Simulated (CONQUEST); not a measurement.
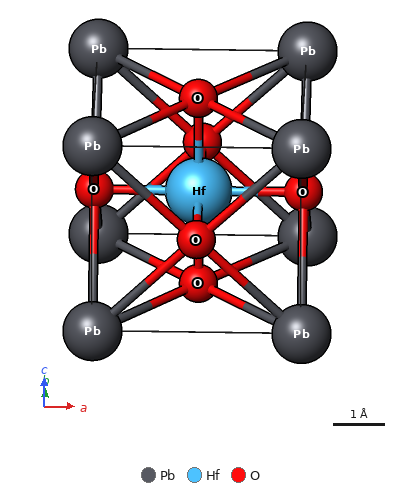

The structure as given in the input (ball-and-stick view of the cell of the calculation, seen at an oblique angle).

## HfPbO₃: converge calculation

The run: converge calculation of HfPbO₃ (P1, 5 atoms in the cell). Method and program: Kohn-Sham DFT of a periodic cell, PBE, PseudoDojo NC PBE, no spin polarisation (CONQUEST 1.3).

The structure derives from a Materials Project entry. It belongs to a series of runs on one base structure; here: grid_cutoff = 170.

## Input
```
IO.Title HfPbO3
IO.Coordinates coords.dat
IO.FractionalAtomicCoords T
IO.Iprint 2
IO.Iprint_init 1
General.NumberOfSpecies 3
General.PseudopotentialType hamann
AtomMove.TypeOfRun static
AtomMove.FullStress T
Grid.GridCutoff 170
DM.SolutionMethod diagon
Diag.MPMesh T
Diag.GammaCentred T
Diag.MPMeshX 5
Diag.MPMeshY 5
Diag.MPMeshZ 5
Diag.kT 0.00183747
minE.SCTolerance 1e-6
SC.MaxIters 100
IO.AtomChargeOutput T
%block ChemicalSpeciesLabel
1 207.200 Pb
2 178.490 Hf
3 16.000 O
%endblock
```

Run on 1 thread of AMD EPYC (Zen 3), 24 GiB of memory available, shared host.

Launch command:
```bash
OMP_NUM_THREADS=1 Conquest
```

## Log
```
Simulation cell dimensions:     7.8527 a0 x     7.8527 a0 x     7.8527 a0

      Atomic coordinates (a0)
         Atom         X         Y         Z  Species
            1    0.0306    7.8240    7.8476        1
            2    3.9075    3.9306    3.9204        2
            3    7.8432    3.9063    3.9484        3
            4    3.9322    7.8499    3.9280        3
            5    3.8928    3.9830    7.8227        3

         Monkhorst-Pack mesh:   5 x   5 x   5 gamma-centred
        This calculation includes non-local pseudopotentials,
         with a maximum core radius of      8.28664387

    Job title: HfPbO3
    Job to be run: static calculation

    Ground state search:
      Support functions represented with PAO basis
      1:1 PAO to SF mapping
      Non-spin-polarised electrons
      Solving for the K matrix using diagonalisation
      Using Fermi-Dirac smearing

    Integration grid size:     48 x   48 x   48

    Integration grid spacing:  0.164 a0 x 0.164 a0 x 0.164 a0

    Number of species:  3
    --------------------------------------------------------
    |   #  mass (au)  Charge (e)  SF Rad (a0)  NSF  Label  |
    --------------------------------------------------------
    |   1    207.200      14.000        7.853   18  Pb     |
    |   2    178.490      12.000        8.507   19  Hf     |
    |   3     16.000       6.000        5.235   13  O      |
    --------------------------------------------------------
          SCF tolerance:                 0.00000100
          SCF iterations:               100

    The functional used will be GGA PBE96

           radial cut-off to be used is taken to be max PAO cut-off radius for this species:    7.541172

           greatest ang. mom. for making density from PAOs:  2

           radial cut-off to be used is taken to be max PAO cut-off radius for this species:    8.286644

           greatest ang. mom. for making density from PAOs:  2

           radial cut-off to be used is taken to be max PAO cut-off radius for this species:    4.914330

           greatest ang. mom. for making density from PAOs:  2
    Minimum blocs/proc is     1728. Maximum blocs/proc is     1728
    set_atom_dens: In set_atomic_density, electrons :      44.000000000000
 matrix_size & matrix_size_padH =           76          76

    Screened ion int: energy:    -130.083350389653 Ha

    new_SC_potl: Starting.  Tolerance:  0.10000E-05

    PulayMixSC: Starting Pulay mixing, A_up =  0.500 A_dn =  0.500
    PulayMixSC: Spin non-polarised calculation.
          Harris-Foulkes Energy            :      -176.800524206516855 Ha
          (TS=0 as O(N) or entropic contribution is negligible)
          DFT Total Energy                 :      -176.138217801525400 Ha
          Total number of electrons        :        44.000000000000561
    PulayMixSC: Pulay iteration     1 residual:              0.83215E-02
          Harris-Foulkes Energy            :      -176.656265731909230 Ha
          (TS=0 as O(N) or entropic contribution is negligible)
          DFT Total Energy                 :      -176.357188113634038 Ha
          Total number of electrons        :        44.000003312504340
    PulayMixSC: Pulay iteration     2 residual:              0.71468E-02
          Harris-Foulkes Energy            :      -176.575421155893082 Ha
          (TS=0 as O(N) or entropic contribution is negligible)
          DFT Total Energy                 :      -176.573710826037427 Ha
          Total number of electrons        :        44.000005172619318
    PulayMixSC: Pulay iteration     3 residual:              0.12202E-02
          Harris-Foulkes Energy            :      -176.575594634527761 Ha
          (TS=0 as O(N) or entropic contribution is negligible)
          DFT Total Energy                 :      -176.570249627238979 Ha
          Total number of electrons        :        44.000007616026522
    PulayMixSC: Pulay iteration     4 residual:              0.73064E-03
          Harris-Foulkes Energy            :      -176.573993782195714 Ha
          (TS=0 as O(N) or entropic contribution is negligible)
          DFT Total Energy                 :      -176.573985995206215 Ha
          Total number of electrons        :        44.000007286059514
    PulayMixSC: Pulay iteration     5 residual:              0.40255E-04
          Harris-Foulkes Energy            :      -176.573990982337136 Ha
          (TS=0 as O(N) or entropic contribution is negligible)
          DFT Total Energy                 :      -176.573985754851122 Ha
          Total number of electrons        :        44.000007226291977
    PulayMixSC: Pulay iteration     6 residual:              0.22059E-04
          Harris-Foulkes Energy            :      -176.573989255719567 Ha
          (TS=0 as O(N) or entropic contribution is negligible)
          DFT Total Energy                 :      -176.573989067932047 Ha
          Total number of electrons        :        44.000007182639429
    PulayMixSC: Pulay iteration     7 residual:              0.54734E-05
          Harris-Foulkes Energy            :      -176.573989219385595 Ha
          (TS=0 as O(N) or entropic contribution is negligible)
          DFT Total Energy                 :      -176.573989193053791 Ha
          Total number of electrons        :        44.000007172034714
    PulayMixSC: Pulay iteration     8 residual:              0.23694E-05
          Harris-Foulkes Energy            :      -176.573989213684598 Ha
          (TS=0 as O(N) or entropic contribution is negligible)
          DFT Total Energy                 :      -176.573989213743204 Ha
          Total number of electrons        :        44.000007157980924
    PulayMixSC: Pulay iteration     9 residual:              0.47163E-06
    PulayMixSC: Reached SCF tolerance of  0.47163E-06 after      9 iterations
      | Number of electrons      =        44.000007
      |* band energy as 2Tr[K.H] =       -33.253819092537981 Ha
      |  screened ion-ion energy =      -130.083350389652537 Ha
      |  Ha correction           =        -0.948533973109081 Ha
      |  XC correction           =       -12.288288568100974 Ha
      |* Harris-Foulkes energy   =      -176.573989213684598 Ha
      |* DFT total energy        =      -176.573989213743204 Ha
      |  estimated accuracy      =         0.000000000058606 Ha

    force: Forces on atoms (Ha/a0)
    force:  Atom   X              Y              Z
    force:     1  -0.0000394448  -0.0005636768  -0.0007744688
    force:     2   0.0016252977  -0.0014607523  -0.0024994965
    force:     3  -0.0015490273   0.0005183366  -0.0014167684
    force:     4  -0.0007579031   0.0019200433  -0.0011055197
    force:     5  -0.0002381686  -0.0003631514   0.0049510330

    force: Maximum force :        0.00495103(Ha/a0) on atom         5 in z direction
    force: Force Residual:        0.00305947 Ha/a0
    force: Total stress:         -1.92770813     0.00392562     0.03558820 GPa
                             0.00392562    -2.03167163    -0.06795069
                             0.03558820    -0.06795069    -1.66650871
    force: Average pressure:      1.87529616 GPa

    force: Finished force
    get_E_and_F: Change in energy during last step of electronic optimisation:  0.57010E-08

    BIBLIOGRAPHY: Please consider citing the following references in the conquest.bib file

    CONQUEST:         Bowler2002pt, Miyazaki2004, Nakata2020
    Basis:            Bowler2019
    DM:               Bowler:2006xr
    Pseudopotentials: Hamann2013, Bowler2019
    XC functional:    Perdew1996
```

## File coords.dat
```
    7.8527210061     0.0000000000     0.0000000000
    0.0000000000     7.8527210061     0.0000000000
    0.0000000000     0.0000000000     7.8527210061
5
  0.0038920000   0.9963430000   0.9993540000 1 T T T
  0.4975920000   0.5005440000   0.4992410000 2 T T T
  0.9987920000   0.4974430000   0.5028100000 3 T T T
  0.5007390000   0.9996380000   0.5002030000 3 T T T
  0.4957200000   0.5072070000   0.9961790000 3 T T T
```

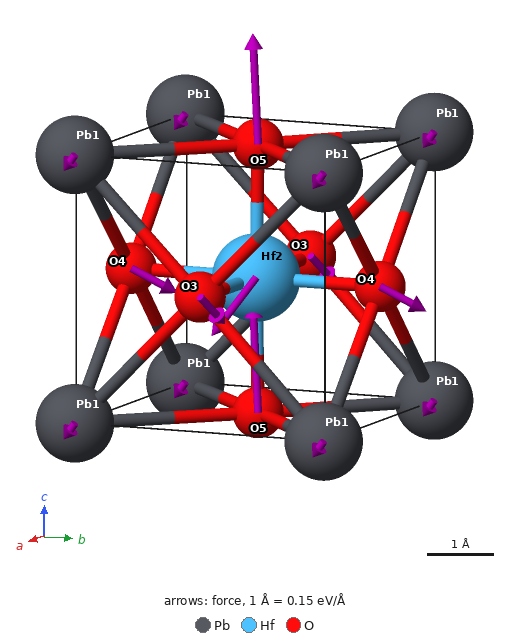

Forces on the atoms as pink arrows (ball-and-stick view of the cell of the calculation, seen slightly off an axis; atoms are numbered from 1 in the order of the input). The largest act on O5 (0.26 eV/Å); Hf2 (0.17 eV/Å); O4 (0.12 eV/Å); O3 (0.11 eV/Å). The geometry is not a stationary point of this energy.

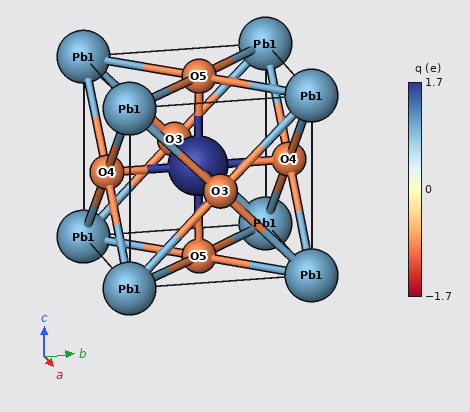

Mulliken charges, as the colour of each atom (ball-and-stick view of the cell of the calculation, seen slightly off an axis; atoms are numbered from 1 in the order of the input). By element: Pb +1.01, Hf +1.65 and O −0.89 e.

## Results in brief

| quantity | value |
| --- | --- |
| outcome | converged |
| space group (tolerance 0.01 Å) | P1 (1) |
| electrons treated | 44 |
| free energy | −4804.8230 eV |
| Fermi energy of the self-consistent step | −5.677 eV |
| gap on the k-point mesh | 2.91 eV |
| pressure | 1.88 GPa |
| largest force (length of the vector) | 0.256 eV/Å |
| wall time | 89 s |
| peak memory | 1 GiB |

## Remarks

Spin–orbit coupling is left out, which matters for Hf and Pb.
